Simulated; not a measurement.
Single-point calculation of Hf$_{12}$H$_{5}$CNO$_{24}$ (part 1 of 2)

Hf$_{12}$H$_{5}$CNO$_{24}$ (slab, 43 atoms in the cell), computed with DFT PBE, scalar-relativistic, plane waves, PAW, no spin polarisation.

The structure derives from an entry of the Crystallography Open Database. It belongs to a series of runs on one base structure; here: the whole at its places in the relaxed adsorbed structure.

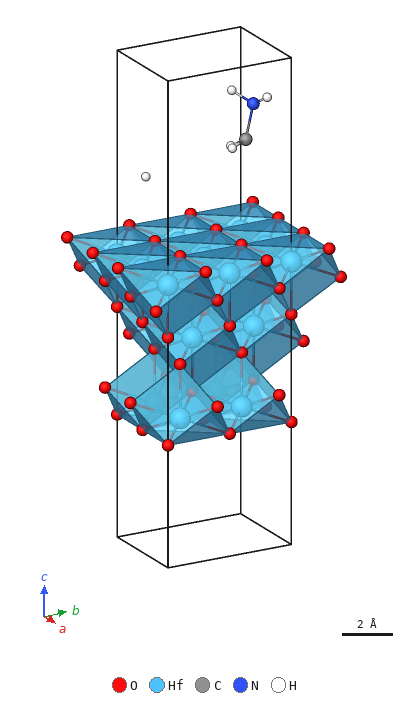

Fig. 1: The input geometry (polyhedral view of the cell of the calculation, with the vacuum cut short, seen slightly off an axis; polyhedra are completed across the faces of the cell). An atom can appear more than once, as a periodic image.

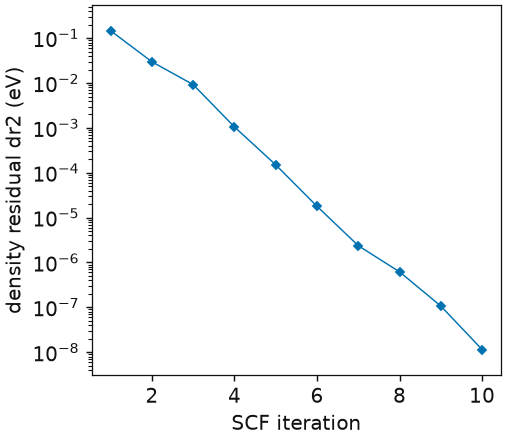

Fig. 2: Convergence of the self-consistent field: density residual dr2 against the SCF iteration. The residual falls at every step.

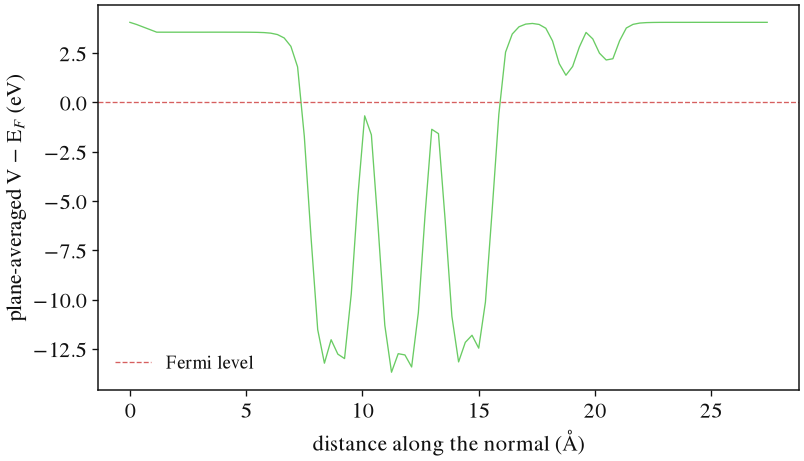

Fig. 3: Plane average of the electrostatic potential energy of an electron across the cell, from the Fermi level. The vacuum level lies 4.06 eV above the Fermi level on the upper side and 3.56 eV on the lower.

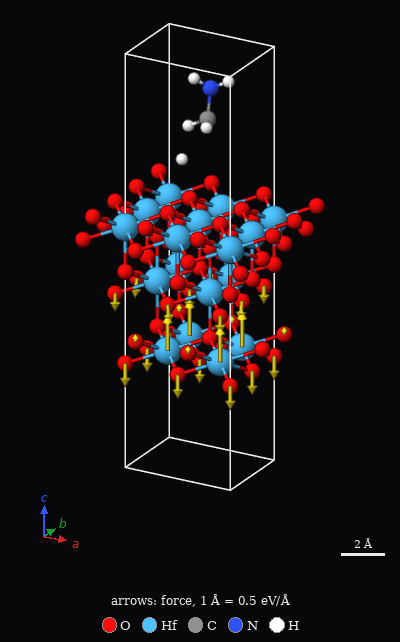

Fig. 4: Forces on the atoms as yellow arrows (ball-and-stick view of the cell of the calculation, with the vacuum cut short, seen slightly off an axis; bonded neighbours outside the cell are drawn too); the smallest are left out. The largest act on Hf6 (0.90 eV/Å); Hf5, Hf7, Hf8 (0.89 eV/Å); O1, O2, O3, O4 (0.59 eV/Å); O15 (0.52 eV/Å), among others. Atoms are counted from 1 in the order of the input and aren't labelled in the picture. The geometry is not a stationary point of this energy.

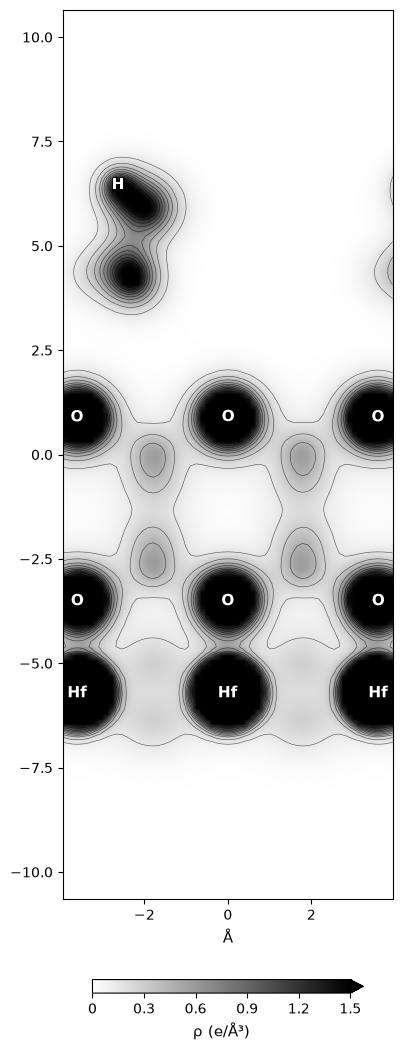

Fig. 5: Valence pseudo-density on the (100) plane of the calculation cell, a cut from vacuum to vacuum. Atoms in the plane: Hf, O and H. Hf–O (2.21 Å): ρ at the midpoint is about 0.56 e/Å³. Hf–O (2.21 Å): ρ is about 0.56 e/Å³ halfway. The density dies away to nearly zero in the vacuum. The plotted fields are those of the smooth pseudo-waves, so they aren't physical inside the PAW spheres.

The input that produced these results follows, with the program's output.

## Input file
```yaml
crystal:
  lattice:
    - [7.2091113505, 0.0, 0.0]
    - [-3.6045556753, 6.2432735683, 0.0]
    - [0.0, 0.0, 27.7052684616]
  atoms:
    - { symbol: O, position: [0.5, 0.5, 0.2887537441] }
    - { symbol: O, position: [0.5, 0.0, 0.2887537441] }
    - { symbol: O, position: [0.0, 0.5, 0.2887537441] }
    - { symbol: O, position: [0.0, 0.0, 0.2887537441] }
    - { symbol: Hf, position: [0.3333333333, 0.1666666667, 0.315311034] }
    - { symbol: Hf, position: [0.3333333333, 0.6666666667, 0.315311034] }
    - { symbol: Hf, position: [0.8333333333, 0.1666666667, 0.315311034] }
    - { symbol: Hf, position: [0.8333333333, 0.6666666667, 0.315311034] }
    - { symbol: O, position: [0.6666666667, 0.3333333333, 0.3418683239] }
    - { symbol: O, position: [0.6666666667, 0.8333333333, 0.3418683239] }
    - { symbol: O, position: [0.1666666667, 0.3333333333, 0.3418683239] }
    - { symbol: O, position: [0.1666666667, 0.8333333333, 0.3418683239] }
    - { symbol: O, position: [0.8333333333, 0.6666666667, 0.3949829037] }
    - { symbol: O, position: [0.8333333333, 0.1666666667, 0.3949829037] }
    - { symbol: O, position: [0.3333333333, 0.6666666667, 0.3949829037] }
    - { symbol: O, position: [0.3333333333, 0.1666666667, 0.3949829037] }
    - { symbol: Hf, position: [0.6666350115, 0.3334230639, 0.4211039669] }
    - { symbol: Hf, position: [0.6665313261, 0.8331803085, 0.4211697248] }
    - { symbol: Hf, position: [0.1667765424, 0.3334623087, 0.4211319873] }
    - { symbol: Hf, position: [0.1666697707, 0.8332598837, 0.4212061073] }
    - { symbol: O, position: [0.0006889448, 0.5008198146, 0.4480121028] }
    - { symbol: O, position: [0.0001287043, -0.0004175396, 0.4478305144] }
    - { symbol: O, position: [0.4998385741, 0.5003535207, 0.4482190462] }
    - { symbol: O, position: [0.4992610215, -0.000768983, 0.4479708407] }
    - { symbol: O, position: [0.1663857112, 0.8341033758, 0.4994164376] }
    - { symbol: O, position: [0.1649413442, 0.331589178, 0.4990578238] }
    - { symbol: O, position: [0.6681735861, 0.8351607823, 0.4991747656] }
    - { symbol: O, position: [0.6669921471, 0.3325167299, 0.4988314517] }
    - { symbol: Hf, position: [-0.0006151091, 0.4992855467, 0.5256404683] }
    - { symbol: Hf, position: [-0.0001525849, 0.0001876533, 0.5254148759] }
    - { symbol: Hf, position: [0.4998846593, 0.4996672326, 0.5258796088] }
    - { symbol: Hf, position: [0.5006279411, 0.0007472818, 0.5255878178] }
    - { symbol: O, position: [0.3335211043, 0.6656289885, 0.5538785211] }
    - { symbol: O, position: [0.3349206715, 0.1686181988, 0.554133615] }
    - { symbol: O, position: [0.8317049256, 0.6649080958, 0.5541290721] }
    - { symbol: O, position: [0.8329497231, 0.1675652651, 0.5545140812] }
    - { symbol: C, position: [0.4214247632, -0.131289164, 0.6842403022] }
    - { symbol: "N", position: [0.4249368067, -0.0720728027, 0.7350406086] }
    - { symbol: H, position: [0.5342664136, 0.0118344135, 0.6637121686] }
    - { symbol: H, position: [0.2609464431, -0.186573981, 0.6692597351] }
    - { symbol: H, position: [0.4628583185, -0.2575158103, 0.6773878044] }
    - { symbol: H, position: [0.5734214448, -0.0199725175, 0.7493715065] }
    - { symbol: H, position: [0.3220474929, -0.2036614986, 0.7546886123] }
basis:
  ecutwfc: 420
kpoints:
  mp_grid: { grid: [3, 3, 1] }
hamiltonian:
  xc: pbe
scf:
  occupations: { method: gaussian, width: 0.05 }
output:
  forces: true
  eigenvalues: true
  write_density: true
  volumetric_format: npy
efield:
  axis: 3
  dipole_correction: true
  ramp_width: 0.04
```

Launch command:
```bash
dft run input.yaml --threads 4 --pin off --max-ram 10240MiB --backend cpu --events-out ev --progress --plain --runs-dir out
```

## Log
```
Engine: dft, x86_64-unknown-linux-gnu
Pseudopotentials: kind: paw
Pseudopotential: O, paw, valence charge 6, recommended cutoff 420 eV (normal), O.paw
Pseudopotential: Hf, paw, valence charge 26, recommended cutoff 420 eV (normal), Hf.paw
Pseudopotential: C, paw, valence charge 4, recommended cutoff 420 eV (normal), C.paw
Pseudopotential: N, paw, valence charge 5, recommended cutoff 420 eV (normal), N.paw
Pseudopotential: H, paw, valence charge 1, recommended cutoff 420 eV (normal), H.paw
Functional definition: PBE
  parameter kappa = 0.804
  parameter beta = 0.06672455060314922
  exchange = pbe_x(kappa = kappa, mu = beta*pi^2/3)
  correlation = pbe_c(beta = beta)
Crystal: 43 atoms, lattice volume = 1246.971 Å³
Basis set: ecut = 420 eV, 24261 PW (Γ), exchange–correlation on 100×100×384 points (8 copies of the dense FFT grid, shifted against one another)
Bands: 282, of which v1, the nominal top of the filled ones, is band 235 counted from 1 (234 counted from 0)
Symmetry: 1 space group operations
Space group: P1 (ITA 1), of the structure as read, at distance tolerance 1.1e-4 Å
k-points: 5 of 9 (time reversal used)
Non-local potential: O, projectors of the file, l = 0: 2, l = 1: 2, l = 2: 1
Non-local potential: Hf, projectors of the file, l = 0: 3, l = 1: 2, l = 2: 2, l = 3: 3
Non-local potential: C, projectors of the file, l = 0: 2, l = 1: 2, l = 2: 1
Non-local potential: N, projectors of the file, l = 0: 2, l = 1: 2, l = 2: 1
Non-local potential: H, projectors of the file, l = 0: 2, l = 1: 1
PAW form: soft (Blöchl's): semilocal exchange-correlation on the pseudo side does not see the compensation charge
PAW one-centre angular grid: O, 110 points (default); XC on 64 Gauss nodes
PAW one-centre angular grid: Hf, 590 points (default); XC on 64 Gauss nodes
PAW one-centre angular grid: C, 110 points (default); XC on 64 Gauss nodes
PAW one-centre angular grid: N, 110 points (default); XC on 64 Gauss nodes
PAW one-centre angular grid: H, 110 points (default); XC on 64 Gauss nodes
Initial density: superposition of atomic densities (neutral atoms: chi_scale 0, normalization atom), corrected by the library's trained network
Initial wavefunctions: pseudopotential atomic-orbital guess
Functional: x = pbe(κ = 0.804, μ = 0.2195149727645171), c = pbe(β = 0.06672455060314922)
SCF iter   1: F=—  HF=-203047.357847 eV  |F-HF|=—  |Δ(HF+E_count)|=         —  Δρ=2.80e-3  dr2=1.46e-1  ethr=1.77e-3  p=-0.019 e·Å  D=-2.72e-3 V/Å  ΔV_dip=0.08 eV  dr2_dipole=6.90e-3  V_vac-E_F(+/−)=4.08/4.01 eV  ⟨swp⟩=7.0  Hψ=5602  notcnv=0  defer=18
efield: sawtooth ramp at fractional position 0.0017 (placed from the atoms, in the widest stretch of the axis that holds none; the zero of the levels goes with the place), width 0.0400; the density the first Hamiltonian is built on has a dipole p = -0.019 e·Å; the dipole correction subtracts the counter field D = -2.72e-3 V/Å, which shifts the + side's vacuum level by +0.08 eV against the − side's; the planar-averaged density in the ramp window peaks in size at 4.7e-5 e/Å³
preconditioner: auto → Resta (q_TF=auto, 2.319 Å⁻¹)  ε∞=2.6  [insulator: Δε(μ)=3.607 eV  Ē_g=17.307 eV  σ=0.050 eV  W_gap=1.00  n_scr=278 (ndim 8)  ℏωp=22.2 eV  f_vac=0.618  D(μ)=0.00/eV (n_scr^D=0)  ε∞_Penn≈2.6  vacuum switching on, ρ_ref=2.2e-2 e/Å³]
SCF iter   2: F=—  HF=-203047.357204 eV  |F-HF|=—  |Δ(HF+E_count)|=   6.43e-4  Δρ=1.72e-3  dr2=2.97e-2  ethr=3.10e-5  p=-0.089 e·Å  D=-1.30e-2 V/Å  ΔV_dip=0.36 eV  dr2_dipole=1.67e-4  V_vac-E_F(+/−)=4.07/3.72 eV  ⟨swp⟩=3.0  Hψ=2705  notcnv=0  defer=173
SCF iter   3: F=—  HF=-203047.356524 eV  |F-HF|=—  |Δ(HF+E_count)|=   6.80e-4  Δρ=7.86e-4  dr2=9.21e-3  ethr=6.31e-6  p=-0.102 e·Å  D=-1.47e-2 V/Å  ΔV_dip=0.41 eV  dr2_dipole=1.70e-4  V_vac-E_F(+/−)=4.06/3.66 eV  ⟨swp⟩=2.0  Hψ=2480  notcnv=0  defer=183
SCF iter   4: F=—  HF=-203047.357058 eV  |F-HF|=—  |Δ(HF+E_count)|=   5.33e-4  Δρ=3.09e-4  dr2=1.05e-3  ethr=1.96e-6  p=-0.119 e·Å  D=-1.72e-2 V/Å  ΔV_dip=0.48 eV  dr2_dipole=4.26e-6  V_vac-E_F(+/−)=4.07/3.59 eV  ⟨swp⟩=2.6  Hψ=2098  notcnv=0  defer=183
SCF iter   5: F=—  HF=-203047.357196 eV  |F-HF|=—  |Δ(HF+E_count)|=   1.39e-4  Δρ=1.25e-4  dr2=1.50e-4  ethr=2.24e-7  p=-0.123 e·Å  D=-1.79e-2 V/Å  ΔV_dip=0.49 eV  dr2_dipole=1.18e-7  V_vac-E_F(+/−)=4.06/3.57 eV  ⟨swp⟩=3.0  Hψ=2579  notcnv=0  defer=192
SCF iter   6: F=—  HF=-203047.357203 eV  |F-HF|=—  |Δ(HF+E_count)|=   6.91e-6  Δρ=4.50e-5  dr2=1.79e-5  ethr=3.19e-8  p=-0.124 e·Å  D=-1.80e-2 V/Å  ΔV_dip=0.50 eV  dr2_dipole=3.92e-8  V_vac-E_F(+/−)=4.06/3.56 eV  ⟨swp⟩=2.0  Hψ=2139  notcnv=0  defer=192
SCF iter   7: F=—  HF=-203047.357777 eV  |F-HF|=—  |Δ(HF+E_count)|=   5.74e-4  Δρ=1.53e-5  dr2=2.37e-6  ethr=3.80e-9  p=-0.124 e·Å  D=-1.80e-2 V/Å  ΔV_dip=0.50 eV  dr2_dipole=8.00e-8  V_vac-E_F(+/−)=4.06/3.56 eV  ⟨swp⟩=2.8  Hψ=2455  notcnv=0  defer=192
SCF iter   8: F=—  HF=-203047.357780 eV  |F-HF|=—  |Δ(HF+E_count)|=   2.79e-6  Δρ=7.11e-6  dr2=6.19e-7  ethr=5.05e-10  p=-0.124 e·Å  D=-1.80e-2 V/Å  ΔV_dip=0.50 eV  dr2_dipole=2.13e-8  V_vac-E_F(+/−)=4.06/3.56 eV  ⟨swp⟩=3.0  Hψ=2272  notcnv=0  defer=192
SCF iter   9: F=—  HF=-203047.357780 eV  |F-HF|=—  |Δ(HF+E_count)|=   1.51e-7  Δρ=3.05e-6  dr2=1.07e-7  ethr=1.32e-10  p=-0.124 e·Å  D=-1.80e-2 V/Å  ΔV_dip=0.50 eV  dr2_dipole=7.54e-10  V_vac-E_F(+/−)=4.06/3.56 eV  ⟨swp⟩=2.2  Hψ=2135  notcnv=0  defer=192
SCF iter  10: F=-203047.357780 eV  HF=-203047.357780 eV  |F-HF|=8.03e-9  |Δ(HF+E_count)|=   3.26e-8  Δρ=1.01e-6  dr2=1.15e-8  ethr=2.13e-11  p=-0.124 e·Å  D=-1.80e-2 V/Å  ΔV_dip=0.50 eV  dr2_dipole=7.78e-11  V_vac-E_F(+/−)=4.06/3.56 eV  ⟨swp⟩=16.0  Hψ=6824  notcnv=0
SCF 1 converged in 10 iterations: F = -203047.357780 eV  dr2 = 1.15e-8
  greatest PAW one-centre occupation: 0.999 electrons in one spin orbital (limit 2), on the Hf atom at site 19 (counted from 0), in its partial waves of l = 3
SCF converged after 10 iterations
Free energy (F): -203047.357780 eV
Harris-Foulkes:  -203047.357780 eV  (|F-HF|=8.03e-9)
Internal energy: -203047.357780 eV  (E = F + TS)
E sigma→0 (E₀):  -203047.357780 eV
Fermi energy:    3.394627 eV
Dipole field:    D = -0.018035 V/Å  (p = -0.124285 e·Å, saw-weighted, corrected)
Work function:   Φ+ = 4.0588 eV   Φ− = 3.5591 eV
Levels:          The Fermi level and band energies are counted from a zero that moves with the ramp; work functions are not
--- Per-component energies (eV) ---
  E_band       = -6360.659219
  E_kinetic    = 9500.869025
  E_local      = -981410.920192  (includes V_loc(G=0)·N_el)
  E_nonlocal   = -13692.456891
  E_hartree    = 484321.131967
  E_xc         = -5509.639166
  E_vxc        = -5628.777780  (∫ρ·V_xc dr)
  E_paw        = -87131.761952  (= ΣΔE_a)
  E_vpaw       = 16249.961503  (= ΣTr[D̂ρ^β])
  E_aug_tail   = 0.052709  (compensation charges beyond the density's cutoff)
  E_efield     = 0.001121  (sawtooth field / dipole correction)
  E_vefield    = -21.673051  (∫n·V_field dr)
  E_ewald      = 390875.365598
  E_smearing   = -0.000000  (= −TS)
  E_closure    = -0.000000  (closes the sum)
  Σ components = -203047.357780   (vs F -203047.357780, Δ=0.00e0)
```

The PBE single point behind this (43 atoms in its input) took 32 s on 4 threads of AMD EPYC 9R45 (Zen 5), with a peak memory of 6.4 GiB. The host was shared, and the program was a development build.
